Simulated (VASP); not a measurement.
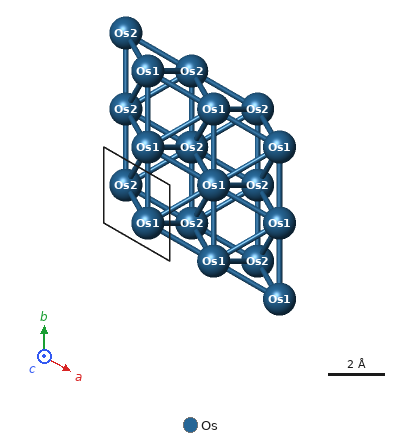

The input geometry (ball-and-stick view of the cell of the calculation, repeated 3 × 3 × 1, along the c axis; atoms are numbered from 1 in the order of the input).

Run report: Os, geometry relaxation (part 1 of 2)

- system: Os (P6₃/mmc, 2 atoms in the cell)
- method: Kohn-Sham DFT of a periodic cell, PBE, VASP PAW PBE potentials, gw, light, no spin polarisation (VASP 6.6.1)

The structure derives from an entry of the Crystallography Open Database.

**OSZICAR**
```
N       E                     dE             d eps       ncg     rms          rms(c)
DAV:   1     0.381453487884E+03    0.38145E+03   -0.25509E+04  2584   0.198E+03
DAV:   2    -0.119836049480E+02   -0.39344E+03   -0.38043E+03  3108   0.564E+02
DAV:   3    -0.267640991405E+02   -0.14780E+02   -0.14480E+02  2916   0.105E+02
DAV:   4    -0.269118782656E+02   -0.14778E+00   -0.14627E+00  2844   0.968E+00
DAV:   5    -0.269137383548E+02   -0.18601E-02   -0.18564E-02  2888   0.812E-01    0.106E+02
RMM:   6    -0.249382836489E+02    0.19755E+01   -0.34541E+00  2591   0.139E+01    0.577E+01
RMM:   7    -0.247721518882E+02    0.16613E+00   -0.36962E+00  2680   0.121E+01    0.840E+00
RMM:   8    -0.247073518015E+02    0.64800E-01   -0.49103E-01  2622   0.681E+00    0.213E+00
RMM:   9    -0.247105485178E+02   -0.31967E-02   -0.42708E-02  3029   0.139E+00    0.352E-01
RMM:  10    -0.247108218506E+02   -0.27333E-03   -0.58994E-03  3003   0.554E-01    0.556E-01
RMM:  11    -0.247106162337E+02    0.20562E-03   -0.11624E-03  2800   0.276E-01    0.408E-02
RMM:  12    -0.247106375503E+02   -0.21317E-04   -0.28113E-04  2972   0.913E-02    0.656E-02
RMM:  13    -0.247106401854E+02   -0.26352E-05   -0.35323E-05  3056   0.316E-02    0.141E-02
RMM:  14    -0.247106407467E+02   -0.56123E-06   -0.48907E-06  2593   0.103E-02    0.329E-03
RMM:  15    -0.247106409291E+02   -0.18241E-06   -0.66456E-07  2190   0.362E-03    0.153E-03
RMM:  16    -0.247106409510E+02   -0.21907E-07   -0.12270E-07  1624   0.155E-03
   1 F= -.24710641E+02 E0= -.24704051E+02  d E =-.247106E+02
       N       E                     dE             d eps       ncg     rms          rms(c)
DAV:   1    -0.299204026312E+02   -0.52098E+01   -0.15795E+02  2560   0.133E+02    0.454E+01
RMM:   2    -0.246008478790E+02    0.53196E+01   -0.13385E+01  2650   0.340E+01    0.635E+00
RMM:   3    -0.243819881209E+02    0.21886E+00   -0.42852E+00  2705   0.145E+01    0.703E+00
RMM:   4    -0.244532330527E+02   -0.71245E-01   -0.39068E-01  3008   0.416E+00    0.352E+00
RMM:   5    -0.244771621908E+02   -0.23929E-01   -0.98769E-02  3114   0.255E+00    0.816E-01
RMM:   6    -0.244776932599E+02   -0.53107E-03   -0.10655E-02  3214   0.755E-01    0.513E-01
RMM:   7    -0.244779350297E+02   -0.24177E-03   -0.32085E-03  2914   0.419E-01    0.717E-02
RMM:   8    -0.244780080172E+02   -0.72987E-04   -0.67191E-04  3239   0.150E-01    0.687E-02
RMM:   9    -0.244780080730E+02   -0.55834E-07   -0.45730E-05  3102   0.517E-02    0.250E-02
RMM:  10    -0.244780077936E+02    0.27942E-06   -0.13147E-05  2945   0.289E-02    0.787E-03
RMM:  11    -0.244780074550E+02    0.33860E-06   -0.25577E-06  2943   0.114E-02    0.398E-03
RMM:  12    -0.244780075681E+02   -0.11306E-06   -0.39440E-07  2040   0.318E-03    0.104E-03
RMM:  13    -0.244780075847E+02   -0.16642E-07   -0.56410E-08  1534   0.140E-03
   2 F= -.24478008E+02 E0= -.24470153E+02  d E =0.232633E+00
       N       E                     dE             d eps       ncg     rms          rms(c)
DAV:   1    -0.282132346478E+02   -0.37352E+01   -0.10499E+02  2560   0.110E+02    0.668E+01
RMM:   2    -0.249343683901E+02    0.32789E+01   -0.72443E+00  2582   0.252E+01    0.126E+01
RMM:   3    -0.246869897770E+02    0.24738E+00   -0.19567E+00  2602   0.104E+01    0.126E+01
RMM:   4    -0.247053098852E+02   -0.18320E-01   -0.23252E-01  2988   0.350E+00    0.868E+00
RMM:   5    -0.247224124611E+02   -0.17103E-01   -0.62984E-02  2933   0.209E+00    0.195E+00
RMM:   6    -0.247242453560E+02   -0.18329E-02   -0.82692E-03  3096   0.704E-01    0.890E-01
RMM:   7    -0.247252081916E+02   -0.96284E-03   -0.13694E-03  3097   0.264E-01    0.430E-01
RMM:   8    -0.247255020944E+02   -0.29390E-03   -0.73560E-04  2898   0.207E-01    0.479E-03
RMM:   9    -0.247255098605E+02   -0.77662E-05   -0.66330E-05  3237   0.564E-02    0.457E-02
RMM:  10    -0.247255109738E+02   -0.11133E-05   -0.90818E-06  2813   0.189E-02    0.423E-02
RMM:  11    -0.247255109589E+02    0.14909E-07   -0.13285E-06  2403   0.871E-03    0.133E-02
RMM:  12    -0.247255109573E+02    0.15370E-08   -0.26673E-07  1732   0.317E-03
   3 F= -.24725511E+02 E0= -.24718686E+02  d E =-.148700E-01
       N       E                     dE             d eps       ncg     rms          rms(c)
DAV:   1    -0.247258671463E+02   -0.35619E-03   -0.10005E-02  2764   0.108E+00    0.559E-01
RMM:   2    -0.247255486133E+02    0.31853E-03   -0.72613E-04  2634   0.255E-01    0.103E-01
RMM:   3    -0.247255275354E+02    0.21078E-04   -0.19648E-04  2657   0.102E-01    0.863E-02
RMM:   4    -0.247255315381E+02   -0.40027E-05   -0.25292E-05  3038   0.354E-02    0.668E-02
RMM:   5    -0.247255356087E+02   -0.40706E-05   -0.50261E-06  2941   0.185E-02    0.185E-02
RMM:   6    -0.247255360313E+02   -0.42263E-06   -0.61751E-07  2270   0.615E-03    0.972E-03
RMM:   7    -0.247255363370E+02   -0.30568E-06   -0.14453E-07  1598   0.259E-03    0.436E-03
RMM:   8    -0.247255365319E+02   -0.19496E-06   -0.66714E-08  1429   0.178E-03    0.261E-04
RMM:   9    -0.247255365418E+02   -0.98289E-08   -0.83795E-09   754   0.557E-04
   4 F= -.24725537E+02 E0= -.24718722E+02  d E =-.148956E-01
```

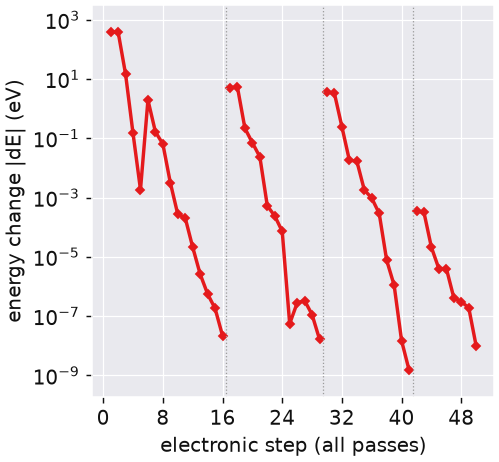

Convergence of the self-consistent field: energy change |dE| against the electronic step. Each stretch between dotted lines is the SCF of one geometry step of a relaxation. The 4 ionic steps take 9 to 16 electronic steps each. The density is held fixed in the first few steps, and dE rises again when its update begins.

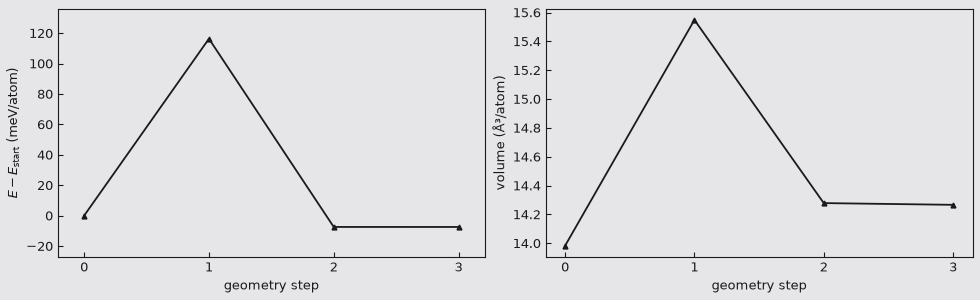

Progress of the relaxation, step by step (steps are counted from 0).

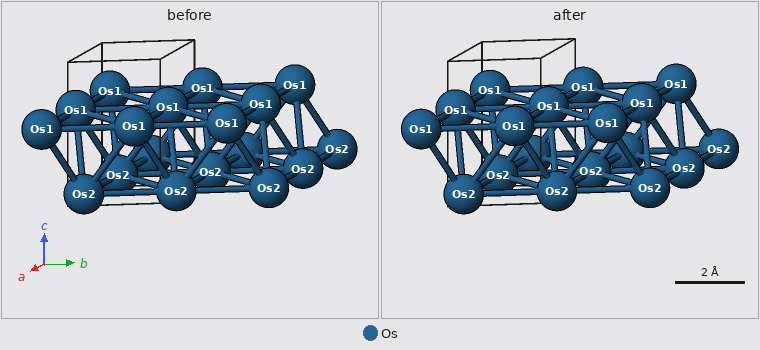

Before (left) and after (right) the relaxation, at one scale (ball-and-stick view of the cell of the calculation, repeated 3 × 3 × 1, seen slightly off an axis). No atom moves by more than 0.005 Å relative to the cell. The drawn cell changes as follows: a = b 2.734 → 2.752 Å (+0.7 %), c 4.320 → 4.350 Å (+0.7 %); the volume changes by +2.0 %. Among the contacts that change: Os1–Os2 2.675 → 2.694 Å, Os1–Os1 2.734 → 2.752 Å. The space group stays P6_3/mmc (No. 194). The energy falls by 7.4 meV per atom in 3 geometry steps. All forces vanish by symmetry, so only the cell relaxes. (Atoms are counted from 1 in the order of the input.)

**Parts of OUTCAR**
```
PREC = Accurate
   ENCUT = 630
   EDIFF = 1E-7
   ISMEAR = -1
   LREAL = False
   LASPH = True
   NELM = 100
   ISIF = 3
   GGA = PE
   IBRION = 2
   NSW = 40
   EDIFFG = -0.02

 ion  position               nearest neighbor table
   1  0.667  0.333  0.750-   2 2.68   2 2.68   2 2.68   2 2.68   2 2.68   2 2.68
   2  0.333  0.667  0.250-   1 2.68   1 2.68   1 2.68   1 2.68   1 2.68   1 2.68

  LATTYP: Found a hexagonal cell.
 ALAT       =     2.7341000000
 C/A-ratio  =     1.5799348963

  Lattice vectors:

 A1 = (   2.7341000000,   0.0000000000,   0.0000000000)
 A2 = (  -1.3670500000,   2.3678000565,   0.0000000000)
 A3 = (   0.0000000000,   0.0000000000,   4.3197000000)

Analysis of symmetry for initial positions (statically):
=====================================================================
 Subroutine PRICEL returns:
 Original cell was already a primitive cell.

 Routine SETGRP: Setting up the symmetry group for a
 hexagonal supercell.

 Subroutine GETGRP returns: Found 24 space group operations
 (whereof 12 operations were pure point group operations)
 out of a pool of 24 trial point group operations.

The static configuration has the point symmetry D_3d.
 The point group associated with its full space group is D_6h.

Analysis of symmetry for dynamics (positions and initial velocities):
=====================================================================
 Subroutine PRICEL returns:
 Original cell was already a primitive cell.

 Routine SETGRP: Setting up the symmetry group for a
 hexagonal supercell.

 Subroutine GETGRP returns: Found 24 space group operations
 (whereof 12 operations were pure point group operations)
 out of a pool of 24 trial point group operations.

The dynamic configuration has the point symmetry D_3d.
 The point group associated with its full space group is D_6h.

 Subroutine INISYM returns: Found 24 space group operations
 (whereof 12 operations are pure point group operations),
 and found     1 'primitive' translations

----------------------------------------------------------------------------------------

                                     Primitive cell

  volume of cell :      27.9649

  direct lattice vectors                    reciprocal lattice vectors
     2.734100000  0.000000000  0.000000000     0.365751070  0.211166479  0.000000000
    -1.367050000  2.367800057  0.000000000     0.000000000  0.422332957  0.000000000
     0.000000000  0.000000000  4.319700000     0.000000000  0.000000000  0.231497558

  length of vectors
     2.734100000  2.734100000  4.319700000     0.422332957  0.422332957  0.231497558

  position of ions in fractional coordinates (direct lattice)
     0.666666667  0.333333333  0.750000000
     0.333333333  0.666666667  0.250000000

  ion indices of the primitive-cell ions
   primitive index   ion index
                 1           1
                 2           2

----------------------------------------------------------------------------------------

 KPOINTS: regular mesh

Automatic generation of k-mesh.
 Grid dimensions read from file:
 generate k-points for:   11   11    6

 Generating k-lattice:

  Cartesian coordinates                     Fractional coordinates (reciprocal lattice)
     0.033250097  0.019196953  0.000000000     0.090909091 -0.000000000  0.000000000
     0.000000000  0.038393905  0.000000000     0.000000000  0.090909091  0.000000000
     0.000000000  0.000000000  0.038582926     0.000000000  0.000000000  0.166666667

  Length of vectors
     0.038393905  0.038393905  0.038582926

  Shift w.r.t. Gamma in fractional coordinates (k-lattice)
     0.000000000  0.000000000  0.000000000

 Subroutine IBZKPT returns following result:
 ===========================================

 Found     64 irreducible k-points:

 Following reciprocal coordinates:
            Coordinates               Weight
  0.000000  0.000000  0.000000      1.000000
  0.090909  0.000000  0.000000      6.000000
  0.181818  0.000000  0.000000      6.000000
  0.272727 -0.000000  0.000000      6.000000
  0.363636 -0.000000  0.000000      6.000000
  0.454545  0.000000  0.000000      6.000000
  0.090909  0.090909  0.000000      6.000000
  0.181818  0.090909  0.000000     12.000000
  0.272727  0.090909  0.000000     12.000000
  0.363636  0.090909  0.000000     12.000000
  0.454545  0.090909  0.000000      6.000000
  0.181818  0.181818  0.000000      6.000000
  0.272727  0.181818  0.000000     12.000000
  0.363636  0.181818  0.000000     12.000000
  0.272727  0.272727  0.000000      6.000000
  0.363636  0.272727  0.000000      6.000000
  0.000000  0.000000  0.166667      2.000000
  0.090909  0.000000  0.166667     12.000000
  0.181818  0.000000  0.166667     12.000000
  0.272727 -0.000000  0.166667     12.000000
  0.363636 -0.000000  0.166667     12.000000
  0.454545  0.000000  0.166667     12.000000
  0.090909  0.090909  0.166667     12.000000
  0.181818  0.090909  0.166667     24.000000
 [... further k-points ...]
   k-points           NKPTS =     64   k-points in BZ     NKDIM =     64   number of bands    NBANDS=     20
   number of dos      NEDOS =    301   number of ions     NIONS =      2
   total plane-waves  NPLWV =  20736
   dimension x,y,z NGX =    24 NGY =   24 NGZ =   36
   dimension x,y,z NGXF=    48 NGYF=   48 NGZF=   72
   ions per type =               2
   NGX,Y,Z   is equivalent  to a cutoff of  14.59, 14.59, 13.85 a.u.
   NGXF,Y,Z  is equivalent  to a cutoff of  29.19, 29.19, 27.71 a.u.
 SYSTEM =  unknown system
   PREC   = accura    normal or accurate (medium, high low for compatibility)
   ISTART =      0    job   : 0-new  1-cont  2-samecut
   ICHARG =      2    charge: 1-file 2-atom 10-const
   ISPIN  =      1    spin polarized calculation?
   LNONCOLLINEAR =      F non collinear calculations
   LSORBIT =      F    spin-orbit coupling
   LASPH  =      T    aspherical Exc in radial PAW
   ENCUT  =  630.0 eV  46.30 Ry    6.80 a.u.   5.60  5.60  8.84*2*pi/ulx,y,z
   NELM   =    100;   NELMIN=  2; NELMDL= -5     # of ELM steps
   EDIFF  = 0.1E-06   stopping-criterion for ELM
   LREAL  =      F    real-space projection
   EDIFFG = -.2E-01   stopping-criterion for IOM
   NSW    =     40    number of steps for IOM
   IBRION =      2    ionic relax: 0-MD 1-quasi-New 2-CG
   NFREE  =      1    steps in history (QN), initial steepest desc. (CG)
   ISIF   =      3    stress and relaxation
   ISYM   =      2    0-nonsym 1-usesym 2-fastsym
   POTIM  = 0.5000    time-step for ionic-motion
   TEBEG  =    0.0;   TEEND  =   0.0 temperature during run
   PSTRESS=    0.0 pullay stress
   NELECT =      32.0000    total number of electrons
   NUPDOWN=      -1.0000    fix difference up-down
   EMIN   =  10.00;   EMAX   =-10.00  energy-range for DOS
   EFERMI =   0.00;   METHOD = LEGACY
   ISMEAR =    -1;   SIGMA  =   0.05  broadening in eV -4-tet -1-fermi 0-gaus
   EFERMI_NEDOS =   21; number of points for ismear=-14 and -15
   IALGO  =     68    algorithm
   IMIX   =      4    mixing-type and parameters
     AMIX     =   0.40;   BMIX     =  1.00
     AMIX_MAG =   1.60;   BMIX_MAG =  1.00
  volume/ion in A,a.u.               =      13.98        94.36
  Fermi-wavevector in a.u.,A,eV,Ry     =   1.712329  3.235832 39.893232  2.932070
  Thomas-Fermi vector in A             =   2.790278
   LORBIT       =      0    0 simple, 1 ext, 2 COOP (PROOUT), +10 PAW based schemes
   GGA     = PE    functional components
   LHFCALC =     F    Hartree Fock is set to
   AEXX    =    0.0000 exact exchange contribution
   IVDW    =     0    specifies the selected vdW correction
   LEPSILON=     F    determine dielectric tensor
   LRPA    =     F    only Hartree local field effects (RPA)
 conjugate gradient relaxation of ions
 non-spin polarized calculation
 RMM-DIIS sequential band-by-band and
  energy-cutoff  :      630.00
  volume of cell :       27.96
 maximum number of plane-waves:      1032
 NGX is ok and might be reduce to    24
   NGX = 11   NGY = 11   NGZ = 17

--------------------------------------- Ionic step        1  -------------------------------------------

 number of electron      32.0000000 magnetization

 Free energy of the ion-electron system (eV)
  ---------------------------------------------------
  ext. energy  EPLUGINS =         0.00000000
  ---------------------------------------------------
  free energy    TOTEN  =       -24.71064095 eV

  energy without entropy =      -24.69746018  energy(sigma->0) =      -24.70405056

------------------------ aborting loop because EDIFF is reached ----------------------------------------
```

The command was `mpirun -np 1 vasp_std > vasp.out`.
